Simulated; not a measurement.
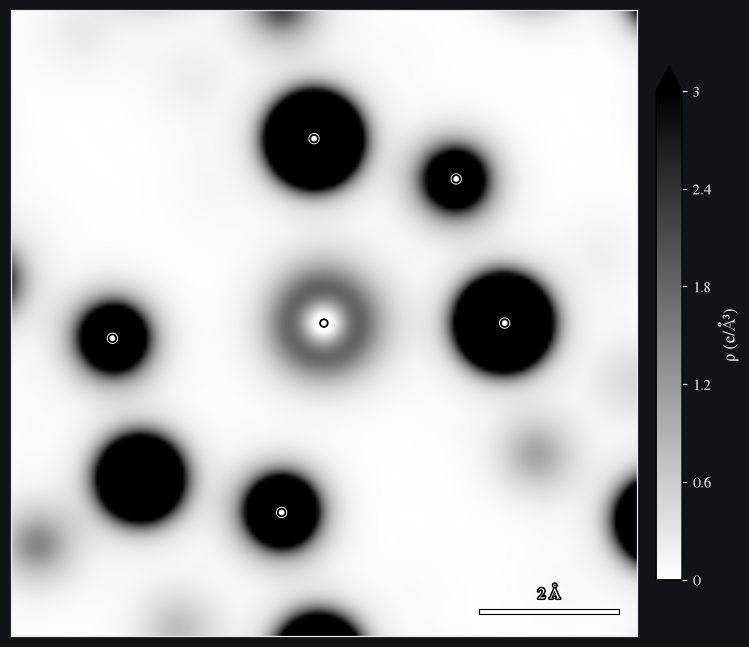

A point defect in LuF3, in a 32-site supercell (relaxed): valence pseudo-density, on a plane through the defect site (centre) and two of its neighbours; periodic copies of the defect may show near the edges. Circles mark nuclei.

Host space group P-3m1; k mesh 2×2×2, Gaussian smearing of 0.05 eV; spin-polarised. The whole host distorts in the relaxation (its database cell isn't a minimum at this level), so more than the defect changes. The host cell comes from a database of computed structures, not from a measurement. Periodic copies of the defect are only 7.6 Å apart, so its states may overlap. The defect started at one place with small seeded moments; other sites and spin states weren't tried.

Theory: DFT PBE, scalar-relativistic, plane waves, PAW.

Which defect is it: Cl on a fluorine site, a fluorine vacancy or interstitial Li?

Cl on a fluorine site: the site holds an atom whose density differs from that of its host twins. Counted by group, the number of valence electrons is unchanged (the map also holds any semicore shells that the PAW files keep).

Time and hardware: 3 timed runs behind this (inputs of 32 atoms) took 21 s to 5.9 min of wall time each, on 4 threads of Arm Neoverse V1. Launch command: `dft run input.yaml --threads 4 --pin off --max-ram 10240MiB --backend cpu --events-out ev --progress --plain --runs-dir out`. The machines were shared, and the program was a development build.
